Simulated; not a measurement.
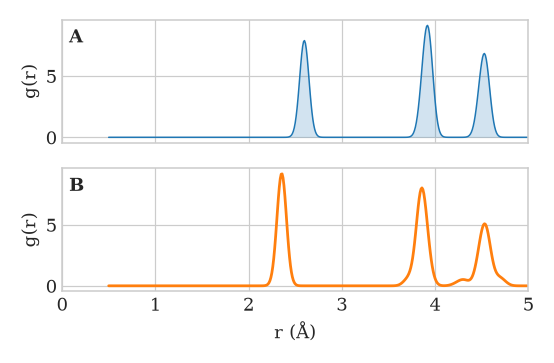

Element-resolved g(r), computed from the atomic positions of HfSi39 (periodic cell with a defect put in), each distance broadened by a Gaussian of σ = 0.05 Å. It is based on coordinates from a relaxation in a fixed cell with the program, DFT PBE, scalar-relativistic, plane waves, PAW.

```
CELL_PARAMETERS angstrom
12.23150 0.00000 0.00000
0.00000 12.23150 0.00000
0.00000 0.00000 10.94019
ATOMIC_POSITIONS crystal
Hf 0.50000 0.50000 0.00000
Si 0.70251 0.60270 0.74498
Si 0.10161 0.79731 0.24494
Si 0.90308 0.69753 0.49975
Si 0.29905 0.89823 0.00003
Si 0.50000 0.00000 0.75000
Si 0.69753 0.09692 0.50025
Si 0.39839 0.70269 0.74494
Si 0.79749 0.89730 0.24498
Si 0.60177 0.79905 0.49997
Si 0.50000 0.50000 0.50000
Si 0.20269 0.10161 0.75506
Si 0.39823 0.20095 0.49997
Si 0.10270 0.79749 0.75502
Si 0.30247 0.90308 0.50025
Si 0.20095 0.60177 0.50003
Si 0.50000 0.00000 0.25000
Si 0.89730 0.20251 0.75502
Si 0.79731 0.89839 0.75506
Si 0.59692 0.80247 0.99975
Si 0.83643 0.05348 0.36096
Si 0.54984 0.64987 0.62383
Si 0.95016 0.85013 0.12383
Si 0.75360 0.75087 0.37796
Si 0.14987 0.95016 0.87617
Si 0.34978 0.05218 0.62629
Si 0.54854 0.14861 0.37793
Si 0.24913 0.75360 0.62204
Si 0.64861 0.95146 0.12207
Si 0.45146 0.85139 0.37793
Si 0.85013 0.04984 0.87617
Si 0.55348 0.66357 0.13904
Si 0.74640 0.74913 0.87796
Si 0.94652 0.83643 0.63904
Si 0.66357 0.44652 0.86096
Si 0.05218 0.65022 0.37371
Si 0.85139 0.54854 0.62207
Si 0.25087 0.74640 0.12204
Si 0.65022 0.94782 0.62629
Si 0.44782 0.84978 0.87371
Hf 0.00000 0.00000 0.50000
Si 0.20251 0.10270 0.24498
Si 0.60161 0.29731 0.74494
Si 0.40308 0.19753 0.99975
Si 0.79905 0.39823 0.50003
Si 0.00000 0.50000 0.25000
Si 0.19753 0.59692 0.00025
Si 0.89839 0.20269 0.24494
Si 0.29749 0.39730 0.74498
Si 0.10177 0.29905 0.99997
Si 0.00000 0.00000 0.00000
Si 0.70269 0.60161 0.25506
Si 0.89823 0.70095 0.99997
Si 0.60270 0.29749 0.25502
Si 0.80247 0.40308 0.00025
Si 0.70095 0.10177 0.00003
Si 0.00000 0.50000 0.75000
Si 0.39730 0.70251 0.25502
Si 0.29731 0.39839 0.25506
Si 0.09692 0.30247 0.49975
Si 0.33643 0.55348 0.86096
Si 0.04984 0.14987 0.12383
Si 0.45016 0.35013 0.62383
Si 0.25360 0.25087 0.87796
Si 0.64987 0.45016 0.37617
Si 0.84978 0.55218 0.12629
Si 0.04854 0.64861 0.87793
Si 0.74913 0.25360 0.12204
Si 0.14861 0.45146 0.62207
Si 0.95146 0.35139 0.87793
Si 0.35013 0.54984 0.37617
Si 0.05348 0.16357 0.63904
Si 0.24640 0.24913 0.37796
Si 0.44652 0.33643 0.13904
Si 0.16357 0.94652 0.36096
Si 0.55218 0.15022 0.87371
Si 0.35139 0.04854 0.12207
Si 0.75087 0.24640 0.62204
Si 0.15022 0.44782 0.12629
Si 0.94782 0.34978 0.37371
```

Q: The panels are unlabelled. Name the pair for each.

A: panel A is Hf–Si (first distance 2.60 Å); panel B is Si–Si (first distance 2.34–2.37 Å).

Q: Give the first two coordination shells of each pair (distances closer than 0.12 Å counted as one shell; neighbours averaged over all atoms of the first element).

A:
```tsv
pair	first shell (Å)	neighbours in it	second shell (Å)	neighbours in the second
Hf–Si	2.60	4 Si per Hf	3.88–3.94	12
Si–Si	2.34–2.37	3.90 Si per Si	3.70–3.94	11.38
```

Time and hardware: the PBE relaxation behind this (40 atoms in its input) took 45 s (wall time) on 4 threads of Arm Neoverse V1, with a peak memory of 2.6 GiB. Command: `dft run input.yaml --threads 4 --pin off --max-ram 8192MiB --backend cpu --events-out ev --progress --plain --runs-dir out`. The host was shared, so the time is rough. The program was a development build.
